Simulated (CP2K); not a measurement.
# AlP (R3m) in CP2K: a series of runs

One crystal, AlP, is run at these levels: PBE; tasks: band structure.

All numbers are computed with CP2K 2026.2; they aren't measurements. Logs are shortened: lines on timing, memory, paths and dates and some standing lists are left out, and cuts for length are marked.

### Step 1. The cell of the first run

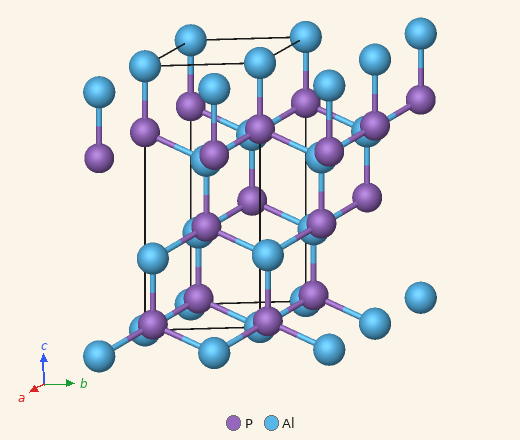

The structure, seen slightly off an axis (phosphorus purple, aluminium blue).

### Step 2. Band structure, PBE (strain_c = -0.04)

alp_bands.inp reads:

```
&GLOBAL
  PROJECT alp_bands
  RUN_TYPE ENERGY_FORCE
  PRINT_LEVEL LOW
&END GLOBAL
&FORCE_EVAL
  METHOD QS
  STRESS_TENSOR ANALYTICAL
  &DFT
    BASIS_SET_FILE_NAME BASIS_MOLOPT_UZH
    POTENTIAL_FILE_NAME POTENTIAL_UZH
    &MGRID
      CUTOFF 450
      REL_CUTOFF 60
      NGRIDS 5
    &END MGRID
    &QS
      METHOD GPW
      EPS_DEFAULT 1.0E-10
    &END QS
    &KPOINTS
      SCHEME MONKHORST-PACK 8 8 8
      GAMMA_CENTERED T
      SYMMETRY T
      SYMMETRY_BACKEND SPGLIB
    &END KPOINTS
    &SCF
      SCF_GUESS ATOMIC
      EPS_SCF 1.0E-6
      MAX_SCF 100
      ADDED_MOS 10
      CHOLESKY OFF
      EPS_EIGVAL 1.0E-7
      &DIAGONALIZATION ON
        ALGORITHM STANDARD
      &END DIAGONALIZATION
      &MIXING ON
        METHOD BROYDEN_MIXING
        ALPHA 0.4
        BETA 1.5
        NBUFFER 8
      &END MIXING
      &SMEAR ON
        METHOD FERMI_DIRAC
        ELECTRONIC_TEMPERATURE [K] 580.226
      &END SMEAR
    &END SCF
    &XC
      &XC_FUNCTIONAL
        &GGA_X_PBE
        &END GGA_X_PBE
        &GGA_C_PBE
        &END GGA_C_PBE
      &END XC_FUNCTIONAL
    &END XC
    &PRINT
      &KPOINTS ON
      &END KPOINTS
      &MULLIKEN ON
      &END MULLIKEN
      &MO ON
        ENERGIES T
        OCCUPATION_NUMBERS T
        &EACH
          QS_SCF 0
        &END EACH
        ADD_LAST NUMERIC
      &END MO
      &BAND_STRUCTURE
        FILE_NAME bands.bs
        ADDED_MOS 4
        &KPOINT_SET
          UNITS B_VECTOR
          NPOINTS 6
          SPECIAL_POINT GAMMA 0.00000000 0.00000000 0.00000000
          SPECIAL_POINT L -0.50000000 -0.50000000 -0.50000000
          SPECIAL_POINT B1 -0.75708912 -0.24291088 -0.50000000
        &END KPOINT_SET
        &KPOINT_SET
          UNITS B_VECTOR
          NPOINTS 6
          SPECIAL_POINT B -0.48582176 -0.24291088 -0.74291088
          SPECIAL_POINT Z 0.00000000 0.00000000 -0.50000000
          SPECIAL_POINT GAMMA 0.00000000 0.00000000 0.00000000
          SPECIAL_POINT X -0.75708912 -0.37854456 -0.37854456
        &END KPOINT_SET
        &KPOINT_SET
          UNITS B_VECTOR
          NPOINTS 6
          SPECIAL_POINT Q -0.62145544 -0.24291088 -0.62145544
          SPECIAL_POINT F -0.50000000 0.00000000 -0.50000000
          SPECIAL_POINT P1 -0.36436632 0.00000000 -0.62145544
          SPECIAL_POINT Z 0.00000000 0.00000000 -0.50000000
        &END KPOINT_SET
        &KPOINT_SET
          UNITS B_VECTOR
          NPOINTS 6
          SPECIAL_POINT L -0.50000000 -0.50000000 -0.50000000
          SPECIAL_POINT P -0.36436632 -0.36436632 -0.74291088
        &END KPOINT_SET
      &END BAND_STRUCTURE
    &END PRINT
  &END DFT
  &SUBSYS
    &CELL
      ABC 3.8544390642 3.8544390643 3.7523579637
      ALPHA_BETA_GAMMA 59.0959261852 59.0959261859 60.0000000005
      PERIODIC XYZ
    &END CELL
    &COORD
      SCALED
      P   0.7500000000 0.7500000000 0.7500000000
      Al  0.0000000000 0.0000000000 0.0000000000
    &END COORD
    &KIND P
      BASIS_SET TZVP-MOLOPT-PBE-GTH-q5
      POTENTIAL GTH-PBE-q5
    &END KIND
    &KIND Al
      BASIS_SET TZVP-MOLOPT-PBE-GTH-q3
      POTENTIAL GTH-PBE-q3
    &END KIND
    &PRINT
      &ATOMIC_COORDINATES ON
      &END ATOMIC_COORDINATES
      &CELL ON
      &END CELL
    &END PRINT
  &END SUBSYS
  &PRINT
    &FORCES ON
    &END FORCES
    &STRESS_TENSOR ON
    &END STRESS_TENSOR
  &END PRINT
&END FORCE_EVAL
```

Potentials or basis: POTENTIAL_UZH P GTH-PBE-q5, Al GTH-PBE-q3; TZVP-MOLOPT-PBE-GTH basis.

Started as:

```console
$ OMP_NUM_THREADS=1 cp2k.psmp -i alp_bands.inp -o alp_bands.out
```

alp_bands.out:

```text

 CP2K| version string:                                       CP2K version 2026.2
 CP2K| Input file name                                             alp_bands.inp

 GLOBAL| Force Environment number                                              1
 GLOBAL| Basis set file name                                    BASIS_MOLOPT_UZH
 GLOBAL| Potential file name                                       POTENTIAL_UZH
 GLOBAL| MM Potential file name                                     MM_POTENTIAL
 GLOBAL| Coordinate file name                                      __STD_INPUT__
 GLOBAL| Method name                                                        CP2K
 GLOBAL| Project name                                                  alp_bands
 GLOBAL| Run type                                                   ENERGY_FORCE
 GLOBAL| FFT library                                                       FFTW3
[... 8 lines left out ...]
 GLOBAL| CPU model name                                                  UNKNOWN

 CELL| Volume [angstrom^3]:                                            38.872260
 CELL| Vector a [angstrom]:       3.854     0.000     0.000   |a| =     3.854439
 CELL| Vector b [angstrom]:       1.927     3.338     0.000   |b| =     3.854439
 CELL| Vector c [angstrom]:       1.927     1.113     3.021   |c| =     3.752358
 CELL| Angle (b,c), alpha [degree]:                                    59.095926
 CELL| Angle (a,c), beta  [degree]:                                    59.095926
 CELL| Angle (a,b), gamma [degree]:                                    60.000000
 CELL| Numerically orthorhombic:                                              NO
 CELL| Periodicity                                                           XYZ

 CELL_REF| Volume [angstrom^3]:                                        38.872260
 CELL_REF| Vector a [angstrom     3.854     0.000     0.000   |a| =     3.854439
 CELL_REF| Vector b [angstrom     1.927     3.338     0.000   |b| =     3.854439
 CELL_REF| Vector c [angstrom     1.927     1.113     3.021   |c| =     3.752358
 CELL_REF| Angle (b,c), alpha [degree]:                                59.095926
 CELL_REF| Angle (a,c), beta  [degree]:                                59.095926
 CELL_REF| Angle (a,b), gamma [degree]:                                60.000000
 CELL_REF| Numerically orthorhombic:                                          NO
 CELL_REF| Periodicity                                                       XYZ
[... 9 lines left out ...]
 TOTAL NUMBERS AND MAXIMUM NUMBERS

  Total number of            - Atomic kinds:                                   2
                             - Atoms:                                          2
                             - Shell sets:                                     2
                             - Shells:                                        14
                             - Primitive Cartesian functions:                  8
                             - Cartesian basis functions:                     36
                             - Spherical basis functions:                     34

  Maximum angular momentum of- Orbital basis functions:                        2
                             - Local part of the GTH pseudopotential:          0
                             - Non-local part of the GTH pseudopotential:      2

 MODULE QUICKSTEP: ATOMIC COORDINATES IN ANGSTROM

   Atom Kind Element         X             Y             Z       Z(eff)     Mass
      1    1 P    15      5.781659      3.338042      2.265938   5.0000  30.9738
      2    2 Al   13      0.000000      0.000000      0.000000   3.0000  26.9815

 SCF PARAMETERS         Density guess:                                    ATOMIC
[... 9 lines left out ...]
                        --------------------------------------------------------
                        level_shift [a.u.]:                             0.000000
                        added MOs                                        10    0
[... 26 lines left out ...]
[... 258 lines left out ...]
 MO|      4               0.078592               2.138584               2.000000
 MO|      5               0.288082               7.839117               0.000000
 MO|      6               0.375128              10.207749               0.000000
 MO|      7               0.416094              11.322491               0.000000
 MO|      8               0.510717              13.897316               0.000000
 MO|      9               0.533129              14.507171               0.000000
 MO|     10               0.654405              17.807277               0.000000
 MO|     11               0.731662              19.909527               0.000000
 MO|     12               0.829264              22.565413               0.000000
 MO|     13               0.879265              23.926017               0.000000
 MO|     14               0.919732              25.027174               0.000000
 MO| Sum:                                                               8.000000
 MO| E(Fermi):            0.194453 a.u.          5.291330 eV
 MO| Band gap:            0.209491 a.u.          5.700533 eV

 [... the levels of further k-points ...]

 !-----------------------------------------------------------------------------!
                     Mulliken Population Analysis

 #  Atom  Element  Kind  Atomic population                           Net charge
       1     P        1          5.566482                             -0.566482
       2     Al       2          2.433518                              0.566482
 # Total charge                              8.000000                 -0.000000

 !-----------------------------------------------------------------------------!

 KPOINTS| Band Structure Calculation
 KPOINTS| Number of k-point sets                                               4
 KPOINTS| Number of added MOs/bands                                            4
 KPOINTS| Number of k-points in set    1                                      13
 KPOINTS| In units of b-vector [2pi/Bohr]
 KPOINTS| Special point     1       GAMMA     0.000000     0.000000     0.000000
 KPOINTS| Special point     2           L    -0.500000    -0.500000    -0.500000
 KPOINTS| Special point     3          B1    -0.757089    -0.242911    -0.500000
 KPOINTS| Number of k-points in set    2                                      19
 KPOINTS| In units of b-vector [2pi/Bohr]
 KPOINTS| Special point     1           B    -0.485822    -0.242911    -0.742911
 KPOINTS| Special point     2           Z     0.000000     0.000000    -0.500000
 KPOINTS| Special point     3       GAMMA     0.000000     0.000000     0.000000
 KPOINTS| Special point     4           X    -0.757089    -0.378545    -0.378545
 KPOINTS| Number of k-points in set    3                                      19
 KPOINTS| In units of b-vector [2pi/Bohr]
 KPOINTS| Special point     1           Q    -0.621455    -0.242911    -0.621455
 KPOINTS| Special point     2           F    -0.500000     0.000000    -0.500000
 KPOINTS| Special point     3          P1    -0.364366     0.000000    -0.621455
 KPOINTS| Special point     4           Z     0.000000     0.000000    -0.500000
 KPOINTS| Number of k-points in set    4                                       7
 KPOINTS| In units of b-vector [2pi/Bohr]
 KPOINTS| Special point     1           L    -0.500000    -0.500000    -0.500000
 KPOINTS| Special point     2           P    -0.364366    -0.364366    -0.742911

 ENERGY| Total FORCE_EVAL ( QS ) energy [hartree]             -8.704777623957060

 FORCES| Atomic forces [hartree/bohr]
 FORCES|   Atom     x               y               z               |f|
 FORCES|      1 -9.98589134E-10  1.61763915E-07  1.08300128E-02   1.08300128E-02
 FORCES|      2 -3.16938613E-09 -1.64261138E-07 -1.08302465E-02   1.08302465E-02
 FORCES| Sum    -4.16797526E-09 -2.49722203E-09 -2.33729806E-07
 FORCES| Total atomic force                                       2.33780304E-07

 STRESS| Analytical stress tensor [bar]
 STRESS|                        x                   y                   z
 STRESS|      x        4.12280033646E+04   2.57535602641E-02   6.00514421790E-02
 STRESS|      y        2.57535602641E-02   4.12285015401E+04  -9.54843706496E-01
 STRESS|      z        6.00514421790E-02  -9.54843706496E-01   1.30242707043E+05
 STRESS| 1/3 Trace                                             7.08997373160E+04
 STRESS| Determinant                                           2.21382489850E+14

 STRESS| Eigenvectors and eigenvalues of the analytical stress tensor [bar]
 STRESS|                        1                   2                   3
 STRESS| Eigenvalues   4.12280020367E+04   4.12285028578E+04   1.30242707053E+05
 STRESS|      x           0.998673512944      0.051489946050      0.000000674621
 STRESS|      y          -0.051489946040      0.998673512887     -0.000010726869
 STRESS|      z          -0.000001226052      0.000010677903      0.999999999942
```

Wall time 31 s (1 thread of Arm Neoverse V1, shared host); peak memory 0.26 GiB.

What came out:

```
Free energy             : -236.8690 eV
Pressure                : 7.1 GPa
Largest force           : 0.557 eV/Å
Band gap on the k mesh  : 1.43 eV, indirect (least direct gap 3.47 eV)
Band gap along the path : 1.43 eV, indirect (least direct gap 3.47 eV)
Mulliken charges        : P -0.57; Al +0.57 e
```

Forces on the atoms (eV/Å):
```
P    0.000  0.000  0.557
Al   0.000  0.000 -0.557
```

Stress tensor (GPa, compression positive):
```
 4.12  0.00  0.00
 0.00  4.12  0.00
 0.00  0.00 13.02
```

Levels at the corners of the path, in eV from the valence-band top:
```csv
point,band 1,band 2,band 3,band 4,band 5,band 6,band 7,band 8,band 9
Γ,-11.89,-0.15,-0.15,0.00,3.47,4.38,4.38,5.12,10.18
L,-10.16,-5.86,-0.83,-0.82,3.05,4.88,5.34,9.76,12.78
B1,-9.33,-5.14,-3.45,-3.06,4.32,6.04,6.60,7.15,11.61
B,-9.33,-5.14,-3.45,-3.06,4.32,6.04,6.60,7.15,11.61
Z,-9.92,-5.83,-1.06,-1.06,2.60,4.86,4.86,9.67,13.12
Γ,-11.89,-0.15,-0.15,0.00,3.47,4.38,4.38,5.12,10.18
X,-9.45,-5.28,-3.71,-1.80,2.51,4.99,9.02,9.49,10.27
Q,-9.45,-5.28,-3.71,-1.80,2.51,4.99,9.02,9.49,10.27
F,-9.39,-5.58,-2.43,-2.14,1.43,2.54,11.32,11.48,12.94
P1,-9.39,-5.25,-3.70,-2.00,2.30,5.74,8.78,8.95,10.10
Z,-9.92,-5.83,-1.06,-1.06,2.60,4.86,4.86,9.67,13.12
L,-10.16,-5.86,-0.83,-0.82,3.05,4.88,5.34,9.76,12.78
P,-9.39,-5.25,-3.70,-2.00,2.30,5.74,8.78,8.95,10.10
```

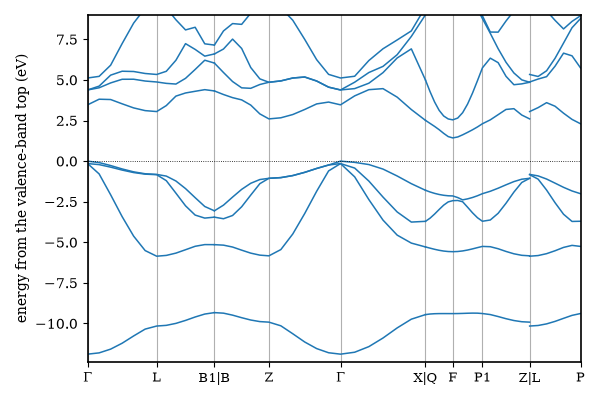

Bands along the path.

Caveat: Mulliken charges move with the basis; the basis of atomic orbitals isn't converged, which shifts pressures, moduli and gaps.

### Step 3. Band structure, PBE (strain_c = 0.04)

Edit alp_bands.inp of step 2 so:

```diff
@@ -75,4 +75,4 @@
           SPECIAL_POINT GAMMA 0.00000000 0.00000000 0.00000000
-          SPECIAL_POINT L -0.50000000 -0.50000000 -0.50000000
-          SPECIAL_POINT B1 -0.75708912 -0.24291088 -0.50000000
+          SPECIAL_POINT L 0.00000000 -0.50000000 0.00000000
+          SPECIAL_POINT B1 0.48742604 -0.25628698 0.24371302
         &END KPOINT_SET
@@ -81,6 +81,6 @@
           NPOINTS 6
-          SPECIAL_POINT B -0.48582176 -0.24291088 -0.74291088
-          SPECIAL_POINT Z 0.00000000 0.00000000 -0.50000000
+          SPECIAL_POINT B 0.25628698 -0.25628698 0.50000000
+          SPECIAL_POINT Z 0.00000000 0.00000000 0.50000000
           SPECIAL_POINT GAMMA 0.00000000 0.00000000 0.00000000
-          SPECIAL_POINT X -0.75708912 -0.37854456 -0.37854456
+          SPECIAL_POINT X 0.37185651 -0.37185651 0.00000000
         &END KPOINT_SET
@@ -89,6 +89,6 @@
           NPOINTS 6
-          SPECIAL_POINT Q -0.62145544 -0.24291088 -0.62145544
-          SPECIAL_POINT F -0.50000000 0.00000000 -0.50000000
-          SPECIAL_POINT P1 -0.36436632 0.00000000 -0.62145544
-          SPECIAL_POINT Z 0.00000000 0.00000000 -0.50000000
+          SPECIAL_POINT Q 0.37185651 -0.25628698 0.37185651
+          SPECIAL_POINT F 0.50000000 0.00000000 0.50000000
+          SPECIAL_POINT P1 0.38443047 0.00000000 0.62814349
+          SPECIAL_POINT Z 0.00000000 0.00000000 0.50000000
         &END KPOINT_SET
@@ -97,4 +97,4 @@
           NPOINTS 6
-          SPECIAL_POINT L -0.50000000 -0.50000000 -0.50000000
-          SPECIAL_POINT P -0.36436632 -0.36436632 -0.74291088
+          SPECIAL_POINT L 0.00000000 -0.50000000 0.00000000
+          SPECIAL_POINT P 0.00000000 -0.38443047 0.37185651
         &END KPOINT_SET
@@ -105,4 +105,4 @@
     &CELL
-      ABC 3.8544390642 3.8544390643 3.7523579637
-      ALPHA_BETA_GAMMA 59.0959261852 59.0959261859 60.0000000005
+      ABC 3.8544390642 3.8544390643 3.9578914850
+      ALPHA_BETA_GAMMA 60.8609448082 60.8609448088 60.0000000005
       PERIODIC XYZ
```

Potentials or basis: POTENTIAL_UZH P GTH-PBE-q5, Al GTH-PBE-q3; TZVP-MOLOPT-PBE-GTH basis.

Started as:

```console
$ OMP_NUM_THREADS=1 cp2k.psmp -i alp_bands.inp -o alp_bands.out
```

Run time: 29 s. Hardware: 1 thread of Arm Neoverse V1, shared host; peak memory 0.27 GiB.

It converged, with:

```
Free energy             : -236.9351 eV
Pressure                : -0.4 GPa
Largest force           : 0.278 eV/Å
Band gap on the k mesh  : 1.64 eV, indirect (least direct gap 2.84 eV)
Band gap along the path : 1.64 eV, indirect (least direct gap 2.84 eV)
Mulliken charges        : P -0.57; Al +0.57 e
```

Forces in eV/Å, atoms in the order of the input:
```
P    0.000  0.000 -0.278
Al   0.000  0.000  0.278
```

Stress tensor (GPa, compression positive):
```
 1.62  0.00  0.00
 0.00  1.62  0.00
 0.00  0.00 -4.51
```

Levels at the corners of the path, in eV from the valence-band top:
```csv
point,band 2,band 3,band 4,band 5,band 6,band 7
Γ,-0.15,0.00,0.00,2.84,4.30,4.69
L,-5.44,-0.85,-0.83,2.58,4.83,5.22
B1,-4.89,-3.10,-2.75,4.39,5.74,6.49
B,-4.89,-3.10,-2.75,4.39,5.74,6.49
Z,-5.44,-0.64,-0.64,3.01,5.22,5.22
Γ,-0.15,0.00,0.00,2.84,4.30,4.69
X,-4.97,-3.35,-1.80,2.43,5.61,8.41
Q,-4.97,-3.35,-1.80,2.43,5.61,8.41
F,-5.26,-2.19,-1.96,1.64,2.62,10.75
P1,-5.00,-3.33,-1.64,2.62,4.94,8.77
Z,-5.44,-0.64,-0.64,3.01,5.22,5.22
L,-5.44,-0.85,-0.83,2.58,4.83,5.22
P,-5.00,-3.33,-1.64,2.62,4.94,8.77
```

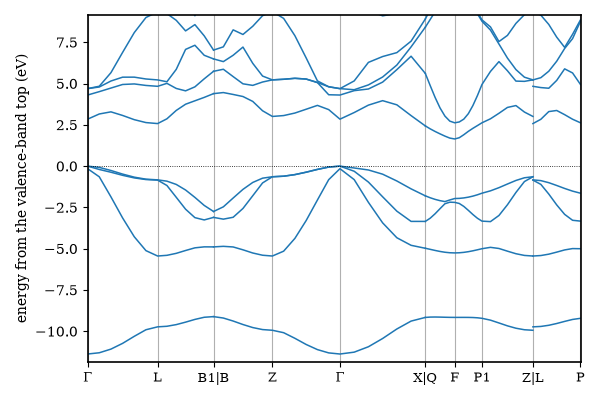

Bands along the path.

Caveat: Mulliken charges move with the basis; the basis of atomic orbitals isn't converged, which shifts pressures, moduli and gaps.

(Continued in part 2 of 2.)
